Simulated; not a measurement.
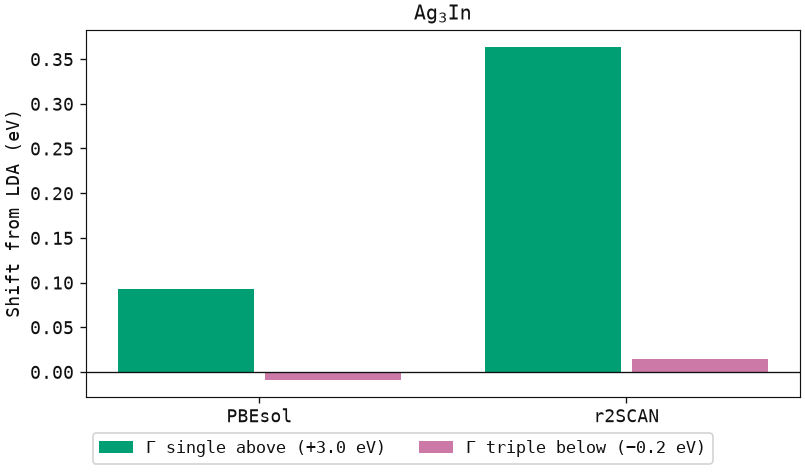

Levels near the Fermi level of Ag3In, space group Pm-3m, 4 atoms in the cell (cubic a = 4.144 Å), a metal, by three methods on one cell, as shifts from LDA. Each level is counted from the Fermi level of its run and named by k point, degeneracy (spin aside) and side; the legend gives its LDA energy. The cell is at −5 GPa in LDA.

> Which method departs most from LDA, and how?

r2SCAN: it moves Γ single above by +0.36 eV and Γ triple below by +0.01 eV. At these levels the other method stays within 0.09 eV of LDA.

| method | Γ single above (eV) | Γ triple below (eV) |
| --- | --- | --- |
| LDA | 3.00 | −0.25 |
| PBEsol | 3.09 | −0.26 |
| r2SCAN | 3.36 | −0.23 |

Settings. LDA: all-electron LAPW, 7×7×7 k mesh, Fermi-Dirac smearing of 0.05 eV. PBEsol: all-electron LAPW, 7×7×7 k mesh, Fermi-Dirac smearing of 0.05 eV. r2SCAN: all-electron LAPW, 7×7×7 k mesh, Fermi-Dirac smearing of 0.05 eV. No run carries moments or holds spin-orbit coupling.

Spin-orbit coupling is left out, which matters for In. The Fermi levels are those of this mesh and smearing.

Wall times with 4 atoms in the input: LDA band structure, 29 s; PBEsol band structure, 29 s; r2SCAN band structure, 35 s. They ran on 2 threads of Arm Neoverse N1. This isn't a like-for-like benchmark. The hosts were shared, and the program was a development build.
